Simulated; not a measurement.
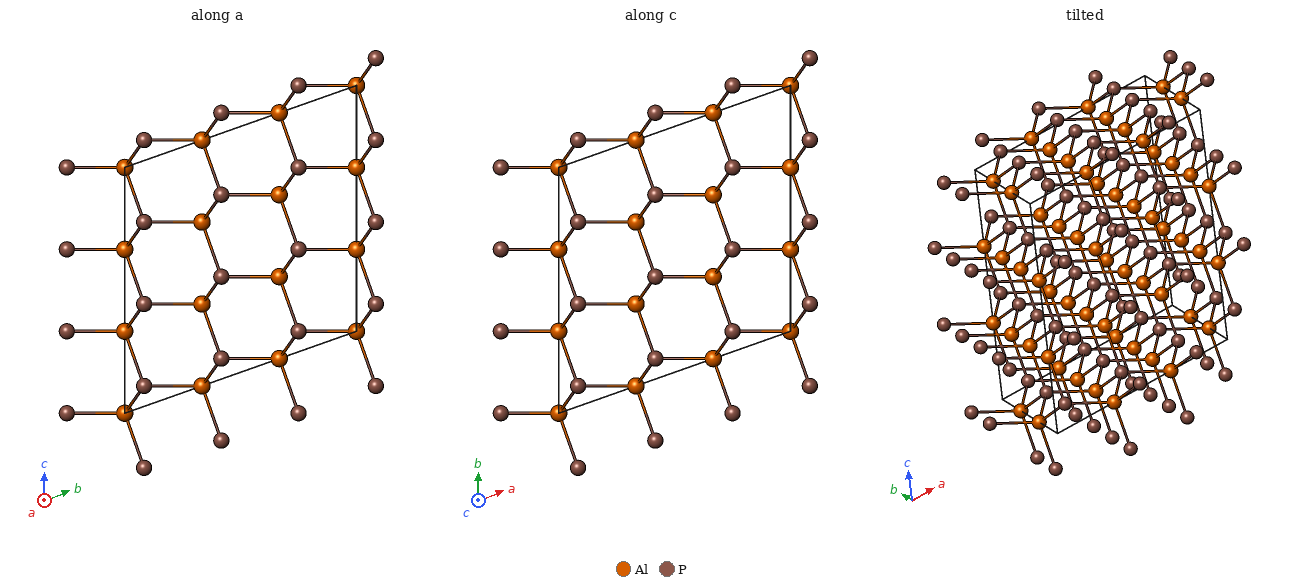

The image is a ball-and-stick drawing of a crystal, viewed along the a axis, along the c axis and slightly off an axis. The wireframe shows the simulation cell. A few atoms beyond the faces are included.

Cell parameters: a = 11.56 Å, b = 11.56 Å, c = 11.56 Å, α = 60.00°, β = 60.00°, γ = 60.00°.

A stick is drawn for Al–P up to 2.96 Å (cut-off distances).

The composition is Al₂₆P₂₇.

**What are the crystal system and the lattice centring?**

Face-centred cubic.

**Give the coordination environment of Al.**

Four P in a tetrahedral arrangement at about 2.4 Å.

**How do the bonded atoms link up through the crystal?**

The bonds build a three-dimensional framework.

Starting structure: a structure as deposited in the Crystallography Open Database, repeated into a supercell with a point defect put in. Earlier steps of the study may have refined or changed the cell and positions. It was run through an electronic-structure code as a DFT input.

At this level of theory the cell isn't at rest (force components up to 1.0 eV/Å), so its distances can differ from those at equilibrium, the more so the softer the solid.

Cost: the run behind this (53 atoms in its input) took 70 s on one thread of Arm Neoverse V1, with a peak memory of 1.5 GiB. Command: `dft run input.yaml --threads 1 --pin off --max-ram 3072MiB --backend cpu --events-out ev --progress --plain --runs-dir out`. The host was shared, so the time is rough. The program was a development build.
